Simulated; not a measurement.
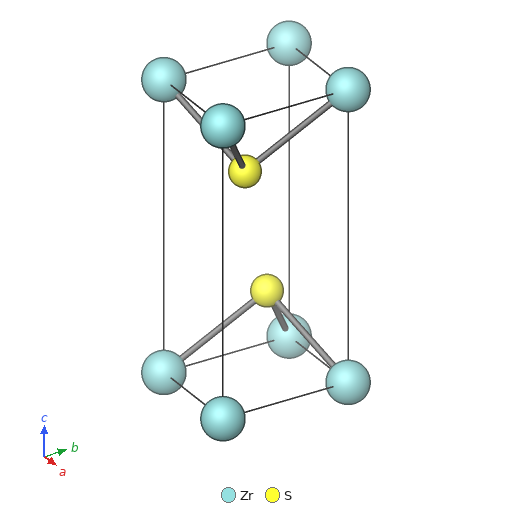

System: ZrS₂, space group P-3m1 (No. 164). The picture shows the conventional cell.

Starting cell:
```
Zr S
1.0
     3.63000    0.00000    0.00000
    -1.81500    3.14370    0.00000
     0.00000    0.00000    5.85000
Zr S
1 2
Direct
  0.00000 0.00000 0.00000
  0.33333 0.66667 0.24920
  0.66667 0.33333 0.75080
```

Method: periodic Kohn-Sham DFT of a crystal at fixed atoms, scaled to the stated factor times the given cell; pressure positive in compression. Level: PBE.

- method: frozen-core PAW
- relativity: scalar
- k mesh: 10×10×5
- occupations: Fermi–Dirac
- smearing width: 0.01 eV
- wave cutoff: 420 eV
- PAW set: soft_2

V(given) is 22.25 Å³/atom.

Describe the result: the pressure and largest field gradient Vzz against V/V(given). The V/V(given) takes the values 0.96, 0.99, 1.02, 1.06.

The pressure falls from 7.580 GPa at V/V(given) 0.96 to −2.364 GPa at 1.06, and changes sign near 1.03. The largest field gradient Vzz rises from −1.600 1e21 V/m² at V/V(given) 0.96 to −1.002 1e21 V/m² at 1.06.

```json
{"V/V(given)": "0.96", "pressure (GPa)": "7.580", "largest field gradient Vzz (1e21 V/m²)": "-1.600"}
{"V/V(given)": "0.99", "pressure (GPa)": "4.068", "largest field gradient Vzz (1e21 V/m²)": "-1.404"}
{"V/V(given)": "1.02", "pressure (GPa)": "1.038", "largest field gradient Vzz (1e21 V/m²)": "-1.222"}
{"V/V(given)": "1.06", "pressure (GPa)": "-2.364", "largest field gradient Vzz (1e21 V/m²)": "-1.002"}
```

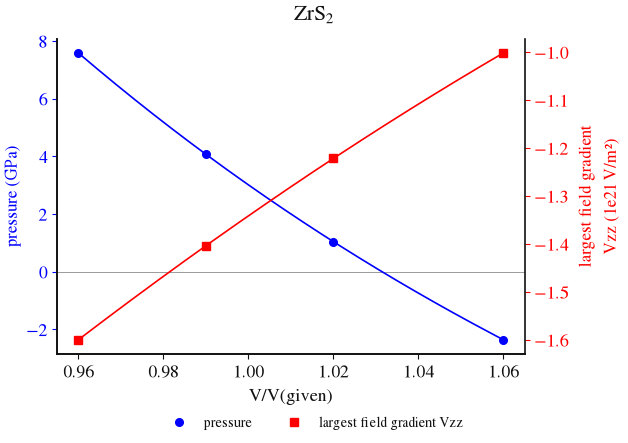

Caveats: the atomic fractions, and in a volume scan the shape, are frozen while scaling, which makes layered, chain and framework solids too stiff.

Cost: 4 timed runs behind this (inputs of 3 atoms) took 3 to 3.9 s of wall time each, on one thread of Intel Xeon 6975P-C (Granite Rapids). Launch command: `dft run input.yaml --threads 1 --pin off --max-ram 4096MiB --backend cpu --events-out ev --progress --plain --runs-dir out`. The hosts were shared, so the times are rough. The program was a development build.
